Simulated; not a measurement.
**Energy of W₃N₄ along a shift of atoms along one path**

System: W₃N₄ (P-4m2, 7 atoms in the cell).
Method: DFT PBE, scalar-relativistic, plane waves, PAW, no spin polarisation.

The 7 runs differ only in the geometry, by a shift of atoms along one path in a fixed cell. The shift s is measured from run 4: N5 moves along the Cartesian direction (0.00, 0.00, 1.00), and W2, W3 and N6 with it in fixed proportion. The structure derives from an entry of the Crystallography Open Database.

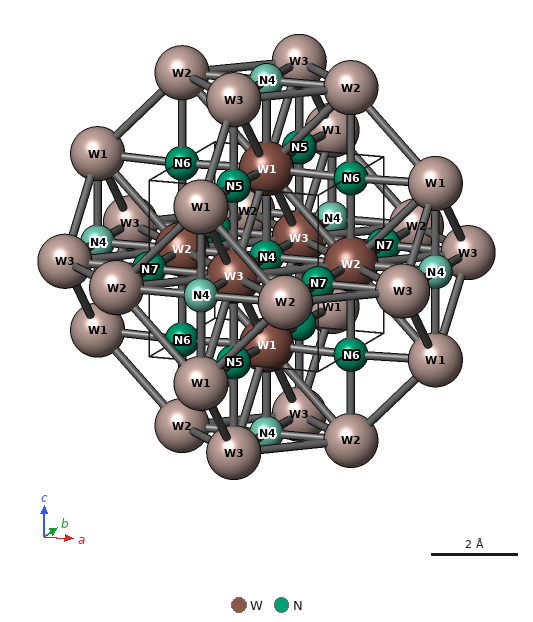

Figure 1. The structure of run 4 (ball-and-stick view of the cell of the calculation, seen slightly off an axis; neighbours outside the cell are drawn fainter; atoms are numbered from 1 in the order of the input). An atom can appear more than once, as a periodic image.

**Input of run 4**
```yaml
crystal:
  lattice:
    - [4.2161367374, 0.0, 0.0]
    - [0.0, 4.2161367374, 0.0]
    - [0.0, 0.0, 4.2161367374]
  atoms:
    - { symbol: W, position: [0.5, 0.5, 0.0] }
    - { symbol: W, position: [0.0, 0.5, 0.5009563989] }
    - { symbol: W, position: [0.5, 0.0, 0.4990436011] }
    - { symbol: "N", position: [0.5, 0.5, 0.5] }
    - { symbol: "N", position: [0.5, 0.0, 0.0118591979] }
    - { symbol: "N", position: [0.0, 0.5, -0.0118591979] }
    - { symbol: "N", position: [0.0, 0.0, 0.5] }
basis:
  ecutwfc: 420
kpoints:
  mp_grid: { grid: [10, 10, 10] }
hamiltonian:
  xc: pbe
scf:
  occupations: { method: gaussian, width: 0.15 }
output:
  forces: true
  stress: true
  eigenvalues: true
```

Command:
```bash
dft run input.yaml --threads 2 --pin off --max-ram 5120MiB --backend cpu --events-out ev --progress --plain --runs-dir out
```

Run 3 differs from it as follows:
```diff
-    - { symbol: W, position: [0.0, 0.5, 0.5009563989] }
-    - { symbol: W, position: [0.5, 0.0, 0.4990436011] }
+    - { symbol: W, position: [0.0, 0.5, 0.5004781994] }
+    - { symbol: W, position: [0.5, 0.0, 0.4995218006] }
-    - { symbol: "N", position: [0.5, 0.0, 0.0118591979] }
-    - { symbol: "N", position: [0.0, 0.5, -0.0118591979] }
+    - { symbol: "N", position: [0.5, 0.0, 0.005929599] }
+    - { symbol: "N", position: [0.0, 0.5, -0.005929599] }
```

**Results, with one run withheld**

```tsv
run	shift s of N5 (Å)	free energy per atom, from the lowest run given (meV)	pressure (GPa)	force along the path (eV/Å)
1	−0.2500	57.86	6.37	5.044
2	−0.1500	10.26	1.40	1.982
3	−0.0250	?	?	?
4	0.0000	0.00	0.21	−0.919
5	0.0250	4.18	0.70	−1.429
6	0.0750	18.39	2.31	−2.578
7	0.1000	28.75	3.43	−3.240
```

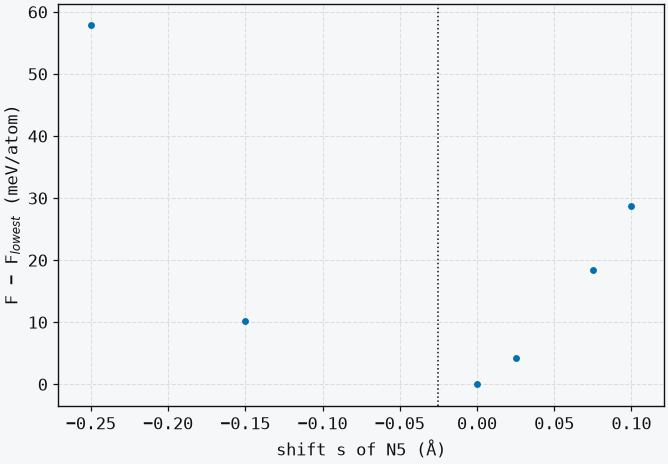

Figure 2. Free energy per atom of the runs given; the dotted line marks run 3.

What should run 3 give?

A cubic polynomial in the coordinate, fitted to the 6 runs given, misses them by at most 0.40 meV per atom. With x = s + 0.0333, it reads F = −3.8184 + 56.236 x + 1463 x² − 504.9 x³ (meV per atom). At run 3 it gives −3.25 meV per atom, and the run itself gives −2.43. The slope of the fit gives a force −dF/ds of −0.563 eV/Å along the path (summed over the atoms that move), and the printed forces give −0.448 eV/Å. The fit has its minimum at s = −0.0523 Å. The fit misses that run by 0.82 meV per atom.

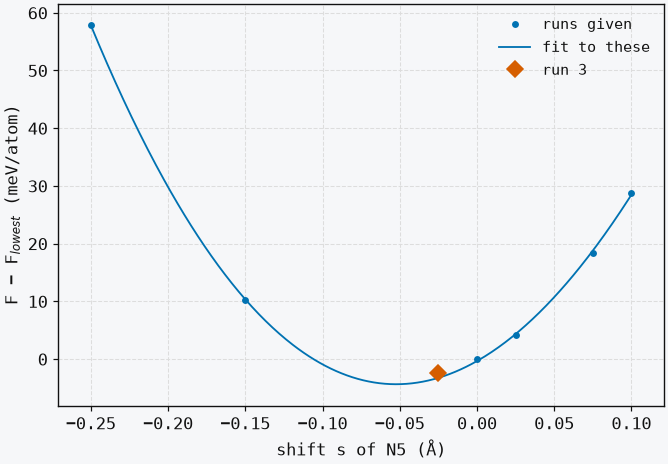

Figure 3. The fit and the withheld run.

**Output, shortened to warnings, some set-up lines, iterations and results (run 3)**
```
Basis set: ecut = 420 eV, 1419 PW (Γ), exchange–correlation on 60×60×60 points (8 copies of the dense FFT grid, shifted against one another)
Symmetry: 8 space group operations
k-points: 126 of 1000 (time reversal used)
Initial density: superposition of atomic densities (neutral atoms: chi_scale 0, normalization atom), corrected by the library's trained network
[...]
SCF iter   1: F=—  HF=-32690.844852 eV  |F-HF|=—  |Δ(HF+E_count)|=         —  Δρ=7.08e-3  dr2=3.17e-2  ethr=1.77e-3  ⟨swp⟩=6.3  Hψ=19785  notcnv=0
SCF iter   2: F=—  HF=-32690.838952 eV  |F-HF|=—  |Δ(HF+E_count)|=   5.90e-3  Δρ=2.58e-3  dr2=2.63e-3  ethr=5.12e-5  ⟨swp⟩=2.9  Hψ=10312  notcnv=0  defer=2
SCF iter   3: F=—  HF=-32690.837934 eV  |F-HF|=—  |Δ(HF+E_count)|=   1.02e-3  Δρ=5.55e-4  dr2=2.19e-4  ethr=4.24e-6  ⟨swp⟩=2.0  Hψ=8599  notcnv=0  defer=2
SCF iter   4: F=—  HF=-32690.837894 eV  |F-HF|=—  |Δ(HF+E_count)|=   3.93e-5  Δρ=2.71e-4  dr2=6.13e-5  ethr=3.54e-7  ⟨swp⟩=2.0  Hψ=6988  notcnv=0  defer=2
SCF iter   5: F=—  HF=-32690.838478 eV  |F-HF|=—  |Δ(HF+E_count)|=   5.84e-4  Δρ=3.41e-5  dr2=6.20e-7  ethr=9.89e-8  ⟨swp⟩=2.0  Hψ=6800  notcnv=0  defer=2
SCF iter   6: F=-32690.838478 eV  HF=-32690.838478 eV  |F-HF|=8.92e-9  |Δ(HF+E_count)|=   9.64e-8  Δρ=6.08e-6  dr2=1.02e-8  ethr=1.61e-10  ⟨swp⟩=10.6  Hψ=23165  notcnv=0
SCF 1 converged in 6 iterations: F = -32690.838478 eV  dr2 = 1.02e-8
SCF converged after 6 iterations
Free energy (F): -32690.838478 eV
Harris-Foulkes:  -32690.838478 eV  (|F-HF|=8.92e-9)
Internal energy: -32690.805342 eV  (E = F + TS)
E sigma→0 (E₀):  -32690.821910 eV
Entropy (-TS):   -0.033136 eV (-4.734 meV/atom)
Fermi energy:    18.813092 eV
--- Per-component energies (eV) ---
  E_band       = -296.478202
  E_kinetic    = 1877.810598
  E_local      = -2977.145513  (includes V_loc(G=0)·N_el)
  E_nonlocal   = 181.380285
  E_hartree    = 1046.969223
  E_xc         = -1041.143472
  E_vxc        = -1022.061466  (∫ρ·V_xc dr)
  E_paw        = -26195.621220  (= ΣΔE_a)
  E_vpaw       = -450.398736  (= ΣTr[D̂ρ^β])
  E_aug_tail   = 0.000319  (compensation charges beyond the density's cutoff)
  E_ewald      = -5583.055562
  E_smearing   = -0.033136  (= −TS)
  E_closure    = -0.000000  (closes the sum)
  Σ components = -32690.838478   (vs F -32690.838478, Δ=0.00e0)
--- Forces (eV/Å), atoms counted from 1 ---
  atom   1  W     -0.00000000     0.00000000     0.00000000
  atom   2  W      0.00000000     0.00000000    -0.21617961
  atom   3  W     -0.00000000     0.00000000     0.21617961
  atom   4  N      0.00000000     0.00000000     0.00000000
  atom   5  N      0.00000000     0.00000000    -0.20646079
  atom   6  N      0.00000000     0.00000000     0.20646079
  atom   7  N     -0.00000000     0.00000000     0.00000000
  max |Σ_I F_I| component: 1.34e-17 eV/Å
--- Stress (GPa, compression-positive) ---
       -0.151367       0.000000      -0.000000
        0.000000      -0.151367       0.000000
       -0.000000       0.000000       0.073146
  P = ⅓ Tr σ = -0.0765 GPa (-0.765 kbar)
```

Notes: Spin–orbit coupling is left out, which matters for W.

Run times: 7 timed runs behind this (PBE single point; inputs of 7 atoms) took 25 to 32 s of wall time each (median 28 s), on 2 threads of Intel Xeon at 2.5 GHz (Skylake/Cascade Lake). The hosts were shared with other jobs. The program was a development build.
